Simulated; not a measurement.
System: WS₂ (space group R3m).

Computed with an electronic-structure code: plane-wave DFT, no spin polarisation; energies at scaled volumes of the given cell, shape and fractions fixed, counted from the fit's minimum, third-order Birch-Murnaghan fit. All runs: no spin polarisation.

k mesh 10×10×10; occupations Fermi–Dirac; smearing width 0.05 eV; potentials built-in PAW.

Settings that differ: r2SCAN: density cutoff 2000 eV, wave cutoff 500 eV; PBEsol: density cutoff 1680 eV, wave cutoff 420 eV.

Describe the result: the pressure against volume, with one curve for each functional. The cases: r2SCAN; PBEsol.

The fitted equilibrium volumes, smallest first, are PBEsol 17.678, r2SCAN 18.011 Å³/atom. The fitted bulk moduli, smallest first, are r2SCAN 166.8, PBEsol 169.6 GPa. For r2SCAN, the pressure falls from 15.13 GPa at volume 16.68 Å³/atom to −6.57 GPa at 18.81 Å³/atom, and changes sign near 18.01 Å³/atom. For PBEsol, the pressure falls from 11.20 GPa at volume 16.68 Å³/atom to −9.18 GPa at 18.81 Å³/atom, and changes sign near 17.68 Å³/atom.

r2SCAN:
```
volume (Å³/atom)  pressure (GPa)
           16.68           15.13
           17.03           10.50
           17.39            6.33
           17.74            2.57
           18.10           -0.80
           18.45           -3.84
           18.81           -6.57
```

PBEsol:
```
volume (Å³/atom)  pressure (GPa)
           16.68           11.20
           17.03            6.83
           17.39            2.90
           17.74           -0.63
           18.10           -3.79
           18.45           -6.63
           18.81           -9.18
```

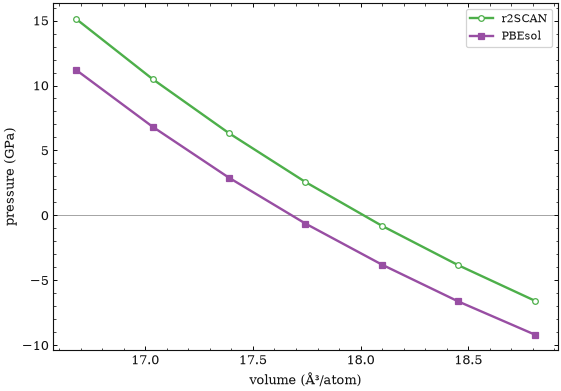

Note: the atomic fractions, and in a volume scan the shape, are frozen while scaling, which makes layered, chain and framework solids too stiff.

Wall time of the runs with 3 atoms in the input: PBEsol single point (7 runs), 6.5 to 9.8 s each on one thread; r2SCAN single point (7 runs), 11 to 18 s each on 2 threads; PBEsol equation of state, 54 s on one thread; r2SCAN equation of state, 92 s on 2 threads. They ran on Arm Neoverse V2 or Intel Xeon at 2.3 GHz. The times give a sense of scale, and aren't a controlled comparison. The hosts were shared, and the program was a development build.
